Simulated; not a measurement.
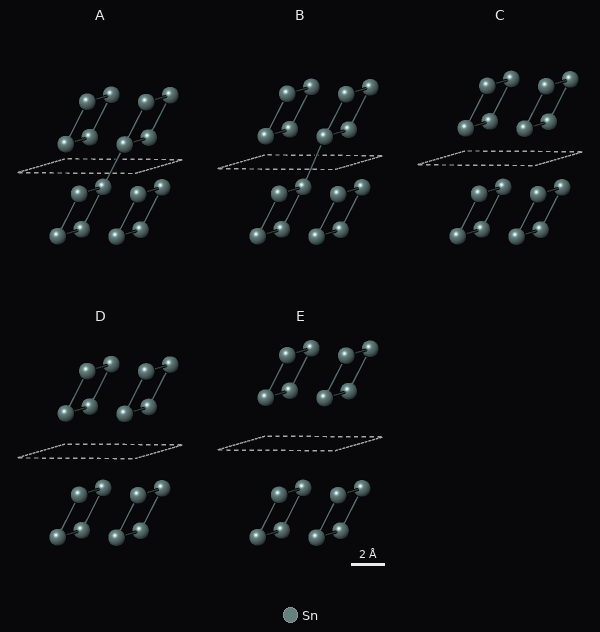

A scan of a crystal of Sn (I4/mmm) along one coordinate. Style: ball-and-stick. Shown: the layers on both sides of the dashed plane, from the side, nearly along that plane.

The calculation used an electronic-structure code, DFT r2SCAN, scalar-relativistic, plane waves, PAW. Set-up: plane-wave cutoff 500 eV; k-point mesh 14 × 16 × 5; occupations gaussian; smearing width 0.15 eV; no spin polarisation. Energies (free energies at the smearing named) are counted from the cell as listed in its source, which wasn't relaxed.

### Which coordinate changes from frame to frame?

The crystal is pulled apart rigidly along the normal of the (0 1 1) plane of the conventional cell, at a cut between a plane of Sn below and one of Sn above, 2.79 Å apart. In the frames the opening is 0.00 Å (A), 0.50 Å (B), 1.00 Å (C), 2.00 Å (D), 3.00 Å (E). One cut stands in each cell, which starts 11.2 Å high; nothing is relaxed, and the dashed outline marks the cut. Their energies are 0.000 J/m², 0.223 J/m², 0.438 J/m², 0.663 J/m², 0.742 J/m².

Time and hardware: 5 of the runs behind this (r2SCAN single point; inputs of 4 atoms) took 4.6 to 6.3 min of wall time each (median 5.3 min), on 2 threads of Intel Xeon at 2.5 GHz (Skylake/Cascade Lake). The hosts were shared, so the times are rough. The program was a development build.
